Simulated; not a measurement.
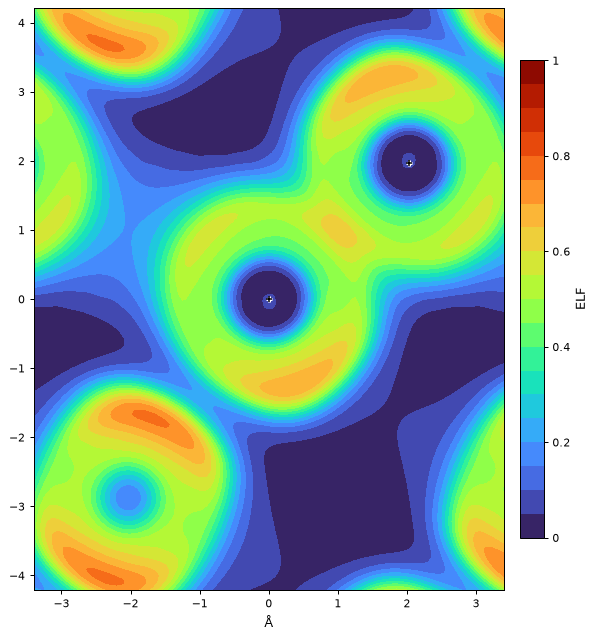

The ELF on a plane through atoms (crosses mark nuclei in the plane).

Theory: DFT, LDA, PAW with the program's default frozen-core files, scalar-relativistic.

Candidates:
A. Te, a = 4.46 Å, b = 4.46 Å, c = 6.10 Å, α = 90.00°, β = 90.00°, γ = 120.00°. Space group P3₁21; changed on purpose from its base cell (zz strain of +3 %, PAW files); computed pressure about −2 GPa in this cell.
B. InP, a = 5.71 Å, b = 5.71 Å, c = 5.71 Å, α = 90.00°, β = 90.00°, γ = 90.00°. Space group Fm-3m; computed pressure about −10 GPa in this cell.
C. TaN, a = 2.94 Å, b = 2.94 Å, c = 2.88 Å, α = 90.00°, β = 90.00°, γ = 120.00°. Space group P-6m2; computed pressure about −12 GPa in this cell.

### Which system is this?

Candidate A: Te on the (110) plane of the conventional cell, which holds Te. Te–Te (2.83 Å): the ELF peaks at about 0.65 between the atoms.

Time and hardware: 3 timed runs behind this (inputs of 2 to 3 atoms) took 12 to 26 s of wall time each, on one thread of Intel Xeon Platinum 8488C (Sapphire Rapids). The hosts were shared with other jobs. The program was a development build.
